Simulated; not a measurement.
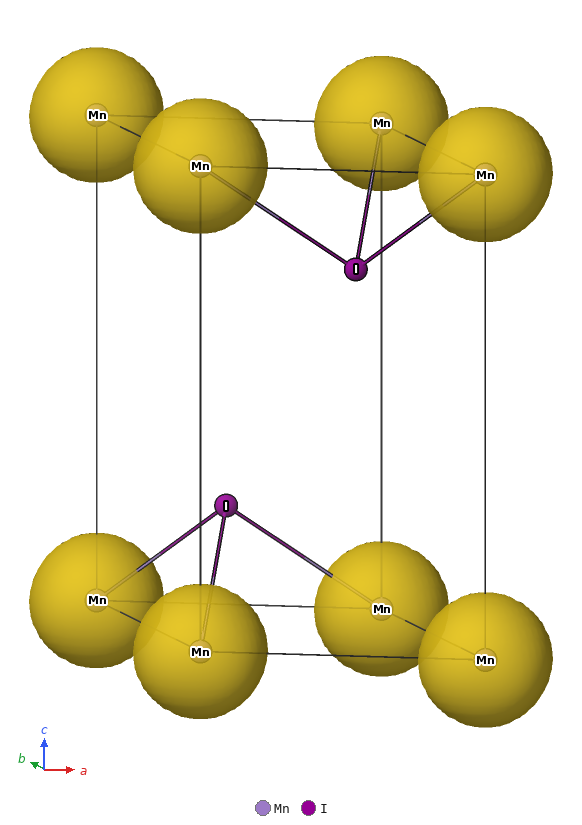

Figure 1: MnI$_{2}$. Isosurface of the spin density (up minus down) at +0.2 e/Å³ (yellow), seen slightly off an axis. Sticks mark near contacts.

Space group P-3m1; changed on purpose from its base cell (equal strain along all axes, cell held, atoms relaxed: -1.0 %); spin-polarised.

These are results of an electronic-structure code, DFT r2SCAN, scalar-relativistic, plane waves, PAW, not measurements.

The density is the valence pseudo-density of a PAW calculation; it isn't the true density close to the nuclei.

Where is the spin, and how is it ordered?

Answer. The largest spin moments sit on Mn: +4.6 μB in one cell of 3 atoms, with smaller moments on other sites: I (up to +0.08 μB): parallel main moments, as the calculation's own cell holds one site of this kind. The cell of the calculation (3 atoms) carries 5.0 μB of net spin moment.

The r2SCAN relaxation behind this (3 atoms in its input) took 98 s (wall time) on one thread of Arm Neoverse V2, with a peak memory of 0.78 GiB. The host was shared, and the program was a development build.
